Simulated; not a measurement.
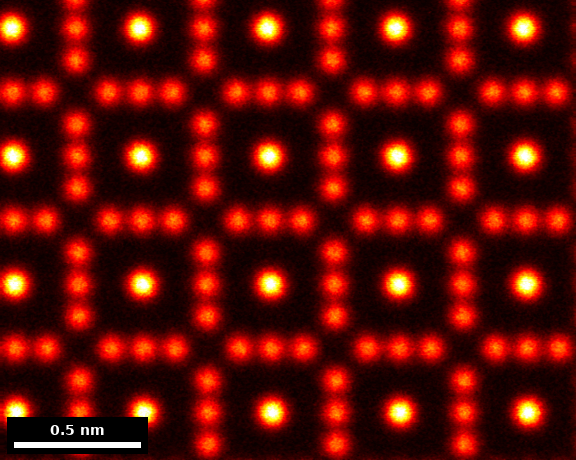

Dark-field STEM-like image of W (Pm-3n, No. 223). Simulation: incoherent imaging, intensity Z^1.7 per atom, probe width 0.83 Å, thin sample. The probe carries 25 % of its weight in a tail 2.5 times as wide. Shot noise and a slight drift were added. Structure used: the end point of a relaxation with the program, DFT, r2SCAN, plane waves (500 eV) with PAW, scalar-relativistic.

```cif
data_structure
_symmetry_space_group_name_H-M 'P 1'
_symmetry_Int_Tables_number 1
_cell_length_a 5.0525
_cell_length_b 5.0525
_cell_length_c 5.0525
_cell_angle_alpha 90.000
_cell_angle_beta 90.000
_cell_angle_gamma 90.000
_cell_volume 128.98
loop_
_atom_site_label
_atom_site_type_symbol
_atom_site_fract_x
_atom_site_fract_y
_atom_site_fract_z
_atom_site_occupancy
W1 W 0.00000 0.00000 0.00000 1
W2 W 0.50000 0.50000 0.50000 1
W3 W 0.00000 0.50000 0.25000 1
W4 W 0.00000 0.50000 0.75000 1
W5 W 0.25000 0.00000 0.50000 1
W6 W 0.75000 0.00000 0.50000 1
W7 W 0.50000 0.75000 0.00000 1
W8 W 0.50000 0.25000 0.00000 1
```

Question: Which beam direction gives this image, [111], [211], [001] or [221]? (Directions equivalent by symmetry count as one.)

Answer: [001]. The projected cells are 4.13 × 4.13 Å, 120° for [111]; 2.92 × 3.57 Å, 90° for [211]; 5.05 × 5.05 Å, 90° for [001]; 2.38 × 3.77 Å, 108° for [221], and the image repeats as the [001] one does.

Run time: the r2SCAN relaxation behind this (8 atoms in its input) took 49 s of wall time on 2 threads (processor not recorded). The program was a development build.
